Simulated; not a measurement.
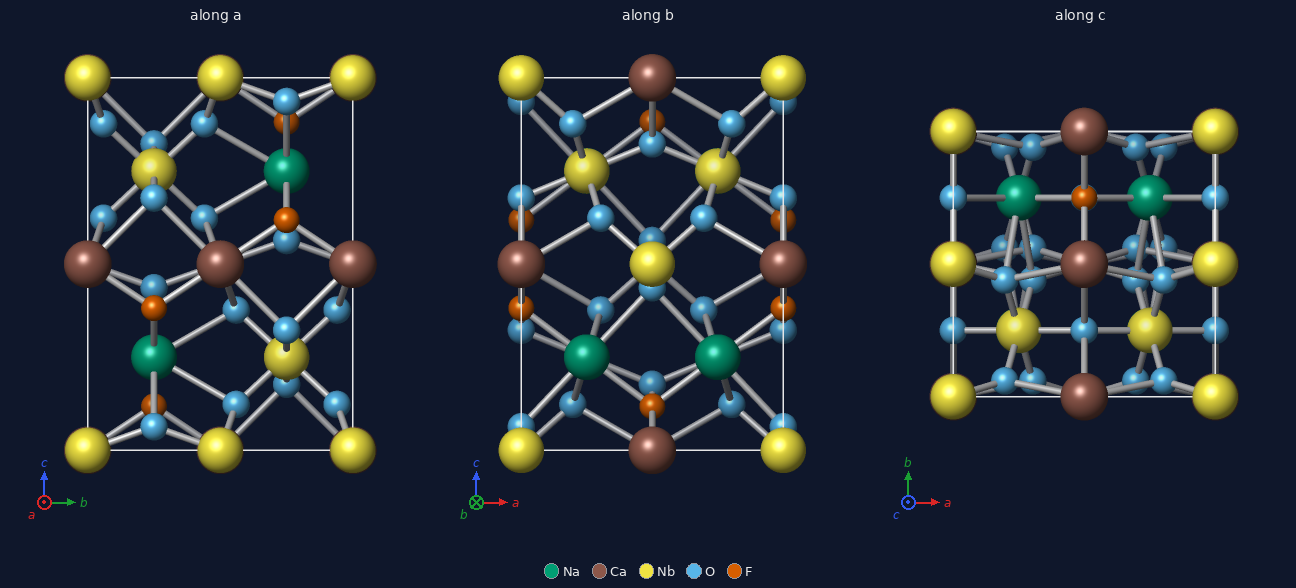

Shown here is a ball-and-stick view of the crystal, taken along the a axis, along the b axis and along the c axis. Lines trace the edges of the conventional unit cell.

Cell constants: a = 7.44 Å, b = 7.53 Å, c = 10.58 Å, α = 90.00°, β = 90.00°, γ = 90.00°.

The composition is NaCaNb₂O₆F.

Identify the Bravais lattice.

Answer. Body-centred orthorhombic.

What lies around F?

Answer. Each F has two Na and two Ca in a tetrahedral arrangement (about 2.3 Å to Na, 2.3 Å to Ca).

What extended units do the bonds make?

Answer. The bonds build a three-dimensional framework.

It goes back to a structure listed in the Materials Project. Earlier steps of the study may have refined or changed the cell and positions. The program was used for an electronic-structure calculation on it.

Time and hardware: the run behind this (22 atoms in its input) needed 43 s of wall time on one thread of Intel Xeon Platinum 8488C (Sapphire Rapids). The host was shared, so the time is rough. The program was a development build.
